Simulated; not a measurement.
# Calculations on Te

Part 1: A change

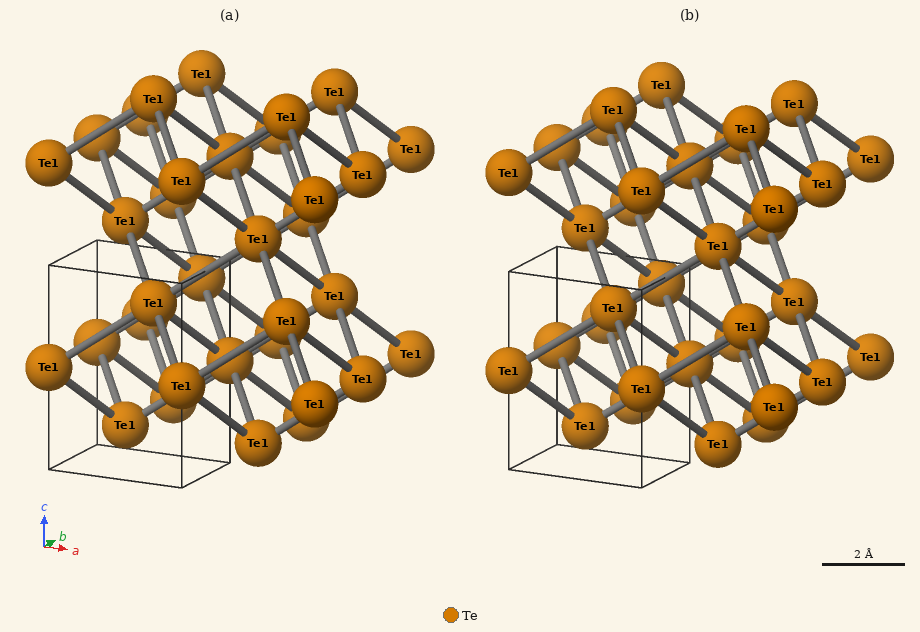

Left: a symmetric starting cell of Te. Right: the same structure after one change, at the same scale. The picture is a ball-and-stick view of the conventional cell (3 times the calculation's cell), repeated 2 × 2 × 2 with one cell outlined, seen slightly off an axis. Lengths and directions refer to the drawn axes.

Level of theory: DFT PBE, scalar-relativistic, plane waves, PAW. (plane-wave cutoff 420 eV; k-point mesh 15 × 15 × 15; occupations gaussian; smearing width 0.1 eV; no spin polarisation)

What distinguishes the right structure from the left one?

The cell is strained by −3.1 % along c and −0.1 % across it (volume −3.4 %), the atoms keeping their fractional coordinates. No relaxation follows. The starting cell wasn't computed here and needn't be at equilibrium, so pressure and forces aren't due to the change alone.

What does the change do?

The pressure is 4.3 GPa (not all of it need come from the change, since the unchanged cell can be under pressure at this level too). The principal stresses (compression positive) are 4.0 GPa along c and 4.4 GPa across it. All forces vanish by symmetry. Some distances before and after: Te–Te 3.154 → 3.123 Å. The space group stays R-3m (No. 166).

Part 2: A change

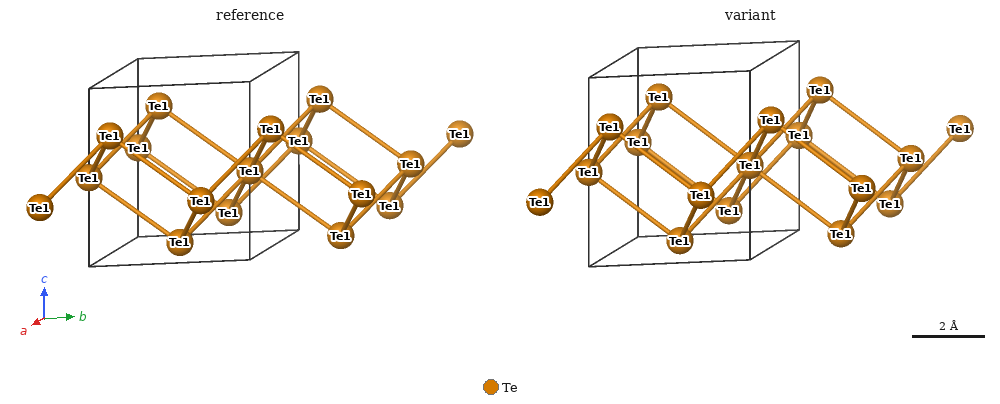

Left: a symmetric starting cell of Te. Right: the same structure after one change, at the same scale. The picture is a ball-and-stick view of the conventional cell (3 times the calculation's cell), repeated 2 × 2 × 1 with one cell outlined, seen slightly off an axis. Lengths and directions refer to the drawn axes.

The calculation used DFT r2SCAN, scalar-relativistic, plane waves, PAW. Set-up: plane-wave cutoff 500 eV; k-point mesh 15 × 15 × 15; occupations gaussian; smearing width 0.1 eV; no spin polarisation.

**Which change leads from the left to the right?**

The cell is strained by +6.1 % along c and +0.1 % across it (volume +6.3 %), the atoms keeping their fractional coordinates. No relaxation follows. The starting cell wasn't computed here and needn't be at equilibrium, so pressure and forces aren't due to the change alone.

**And its effect?**

Among the bonded contacts that change: Te–Te 3.154 → 3.213 Å. The space group stays R-3m (No. 166). The pressure is −1.3 GPa (not all of it need come from the change, since the unchanged cell can be under pressure at this level too). The principal stresses (compression positive) are −1.1 GPa along c and −1.4 GPa across it. All forces vanish by symmetry.

Part 3: Scan

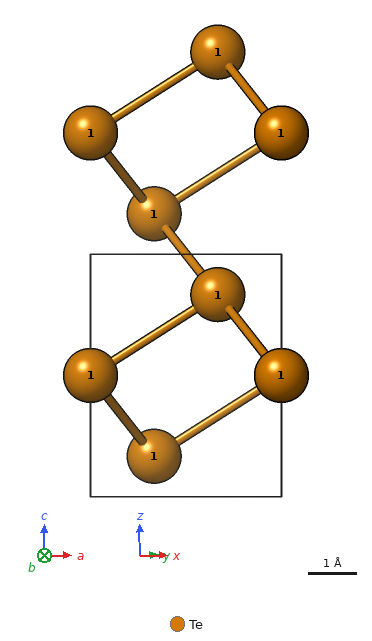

A scan of solid Te (R-3m): the ratio of the cell's length along z to its lengths across, counted as 1 for the reference, is changed at fixed volume (a c/a path), with the atoms kept at their fractional coordinates. x, y and z are the Cartesian axes of the input. The picture shows the reference cell. A ball-and-stick model of the conventional cell (3 times the calculation's cell), repeated 1 × 2 × 2 with one cell outlined, seen along the b axis. Lengths and directions refer to the drawn axes.

The calculation used DFT PBEsol, scalar-relativistic, plane waves, PAW. (plane-wave cutoff 420 eV; k-point mesh 18 × 18 × 18; occupations gaussian; smearing width 0.15 eV; no spin polarisation). Energies (free energies at the smearing named) are counted from the cell as listed in its source, which wasn't relaxed.

```
Te
1.0
     2.30590    1.33131    1.69095
    -2.30590    1.33131    1.69095
     0.00000   -2.66263    1.69095
Te
1
Direct
  0.50000 0.50000 0.50000
```

Question: What energies does the calculation give (the relative ratio: 0.85, 0.92, 0.96, 1.00, 1.05, 1.10, 1.20)?

Answer:
| axial ratio over its reference value | ΔE (meV/atom) |
| --- | --- |
| 0.85 | 21.2 |
| 0.92 | 6.2 |
| 0.96 | 2.1 |
| 1.00 | 0.0 |
| 1.05 | −1.1 |
| 1.10 | −1.3 |
| 1.20 | −0.4 |

The lowest computed point lies at the relative ratio 1.10 (−1.3 meV/atom). At the ends of the scan the energy is 21.2 meV/atom (0.85) and −0.4 meV/atom (1.20). The distortion keeps the space group R-3m. At the relative ratio 1.20 the cell of the drawing goes a 4.612 → 4.340 Å, b 4.612 → 4.340 Å, c 5.073 → 5.728 Å.

The computed profile:

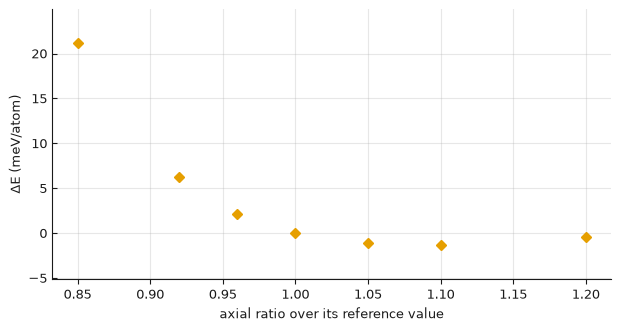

Wall-clock times, where recorded: PBE single point, 4.9 s; r2SCAN single point, 6.7 s; PBEsol single point (7 runs), 7 to 7.3 s each. They ran on one thread (processor not recorded). Each time covers all that its run computed. The program was a development build.
